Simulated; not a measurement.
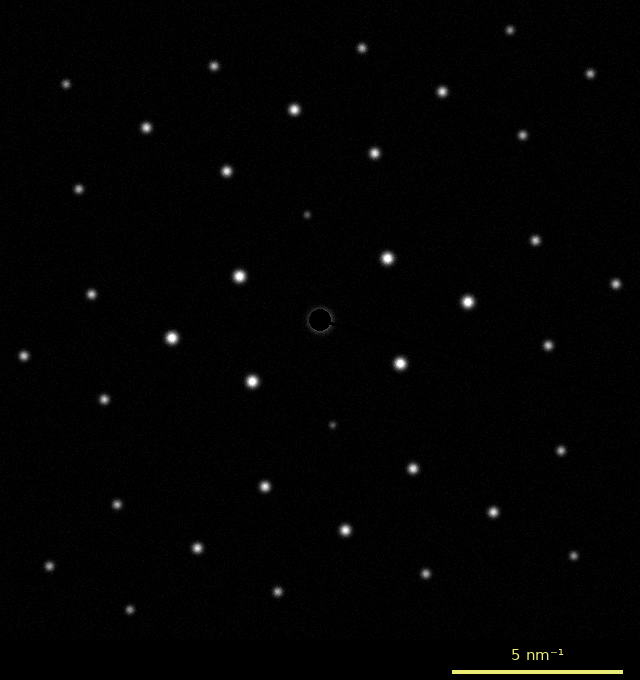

Simulated selected-area electron diffraction pattern (200 kV, kinematic approximation, thin crystal, B = 0.3 Å² for all atoms).

> Describe the geometry of this pattern.

The spots form a centred rectangular net with both shortest vectors at d = 3.70 Å, 70.8° apart.

> What is the point symmetry of the pattern, intensities included?

2mm.

> What was simulated?

This cannot be fixed from one zone alone; the pattern is [111] of ZnHgTe2, space group P-4m2 (No. 115), a = 4.521 Å, c = 6.452 Å. The net vectors are -1 0 1 and 0 -1 1. Structure: the end point of a relaxation with the program, DFT PBE, scalar-relativistic, plane waves, PAW.

The PBE cell relaxation behind this (4 atoms in its input) took 62 s of wall time on one thread of Intel Xeon 6975P-C (Granite Rapids), with a peak memory of 0.72 GiB. The host was shared with other jobs. The program was a development build.
